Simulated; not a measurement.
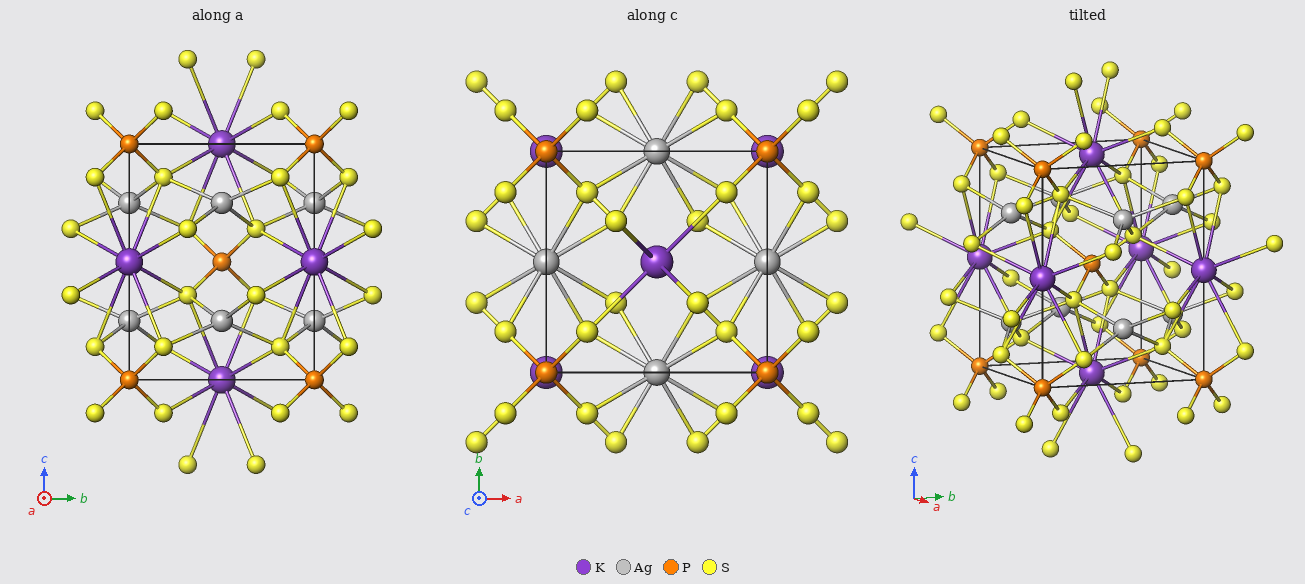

Structure drawing (ball-and-stick), viewed along the a axis, along the c axis and slightly off an axis. Thin lines show the conventional unit cell, with boundary atoms drawn in all their periodic places. A few atoms beyond the faces are included.

The composition is KAg2PS4.

How many neighbours does K have, and of what kind?

Eight S.

What is the coordination of S?

Each S has two K, two Ag and one P.

Is the bonded network molecular, chain-like, layered or three-dimensional?

The bonds build a three-dimensional framework.

The structure comes from a structure as deposited in the Crystallography Open Database. Cell shown after relaxation with DFT PBEsol, scalar-relativistic, plane waves, PAW.

Time and hardware: the PBEsol cell relaxation behind this (8 atoms in its input) took 26 s on 4 threads (processor not recorded). The program was a development build.
